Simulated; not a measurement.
# KAgSe: relaxation and properties

This session takes KAgSe and sets out to relax cell and atoms, see whether it has a gap, which orbitals make up the states near it and how charge is shared and get the carriers' masses.

Method: DFT r2SCAN, scalar-relativistic, plane waves, PAW.

## (1) The structure to begin with

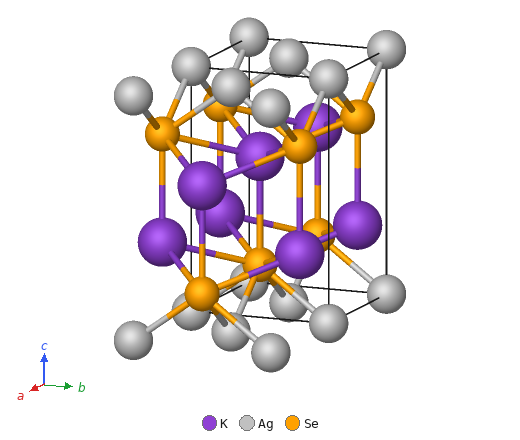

The starting structure, seen slightly off an axis (potassium purple, silver light grey, selenium orange). 2×1×1 cells are drawn. Atoms on the faces are drawn again on the opposite ones.

As a file:

```cif
data_structure
_symmetry_space_group_name_H-M 'P4/nmm:1'
_symmetry_Int_Tables_number 129
_cell_length_a 4.5200
_cell_length_b 4.5200
_cell_length_c 7.5900
_cell_angle_alpha 90.000
_cell_angle_beta 90.000
_cell_angle_gamma 90.000
_cell_volume 155.07
loop_
_atom_site_label
_atom_site_type_symbol
_atom_site_symmetry_multiplicity
_atom_site_Wyckoff_symbol
_atom_site_fract_x
_atom_site_fract_y
_atom_site_fract_z
_atom_site_occupancy
K1 K 2 c 0.00000 0.50000 0.65790 1
Ag1 Ag 2 a 0.00000 0.00000 0.00000 1
Se1 Se 2 c 0.00000 0.50000 0.21580 1
```

The structure comes from the Crystallography Open Database.

## (2) Probe: one point at the start

input.yaml

```yaml
crystal:
  lattice:
    - [4.52, 0.0, 0.0]
    - [0.0, 4.52, 0.0]
    - [0.0, 0.0, 7.59]
  atoms:
    - { symbol: K, position: [0.0, 0.5, 0.6579] }
    - { symbol: K, position: [0.5, 0.0, 0.3421] }
    - { symbol: Ag, position: [0.0, 0.0, 0.0] }
    - { symbol: Ag, position: [0.5, 0.5, 0.0] }
    - { symbol: Se, position: [0.0, 0.5, 0.2158] }
    - { symbol: Se, position: [0.5, 0.0, 0.7842] }
basis:
  ecutwfc: 500
kpoints:
  mp_grid: { grid: [4, 4, 4] }
hamiltonian:
  xc: r2scan
scf:
  occupations: { method: gaussian, width: 0.1 }
output:
  forces: true
  stress: true
  eigenvalues: true
```

The run is started by

```sh
> dft run input.yaml --threads 1 --pin off --max-ram 2560MiB --backend cpu --events-out ev --progress --plain --runs-dir out
```

Standard output, cut to the lines that bear on the results:

```text
Warning: RAYON_NUM_THREADS=1 ignored (pool sized by the plan → 1); use --threads N
[...]
Pseudopotentials: kind: paw
Pseudopotential: K, paw, valence charge 9, recommended cutoff 500 eV (meta_gga), K.paw
Pseudopotential: Ag, paw, valence charge 19, recommended cutoff 500 eV (meta_gga), Ag.paw
Pseudopotential: Se, paw, valence charge 16, recommended cutoff 500 eV (meta_gga), Se.paw
Functional definition: r2SCAN
[...]
Crystal: 6 atoms, lattice volume = 155.067 Å³
Basis set: ecut = 500 eV, 3927 PW (Γ), exchange–correlation on 144×144×240 points (64 copies of the dense FFT grid, shifted against one another)
Bands: 53, of which v1, the nominal top of the filled ones, is band 44 counted from 1 (43 counted from 0)
[...]
SCF converged after 7 iterations
Free energy (F): -29253.896386 eV
[...]
E sigma→0 (E₀):  -29253.896386 eV
Fermi energy:    8.333835 eV
[...]
--- Forces (eV/Å), atoms counted from 1 ---
  atom   1  K      0.00000000     0.00000000     0.08054564
  atom   2  K      0.00000000     0.00000000    -0.08054564
  atom   3  Ag     0.00000000     0.00000000     0.00000000
  atom   4  Ag    -0.00000000     0.00000000    -0.00000000
  atom   5  Se     0.00000000     0.00000000     0.10213185
  atom   6  Se     0.00000000     0.00000000    -0.10213185
[...]
--- Stress (GPa, compression-positive) ---
        0.207880       0.000000       0.000000
        0.000000       0.207880       0.000000
        0.000000       0.000000       0.607138
  P = ⅓ Tr σ = 0.3410 GPa (3.410 kbar)
--- Band table (eV; the first three rows and the last of 18) ---
[...]
```

Run time: 18 s. Hardware: 1 thread of Arm Neoverse V2, shared host; peak memory 0.79 GiB.

The probe gives pressure 0.3 GPa, largest force 0.10 eV/Å, gap on this mesh 0.95 eV. The gap decides the next run's mesh: 6×6×4 points and a smearing of 0.02 eV.

(Continued in part 2 of 4.)
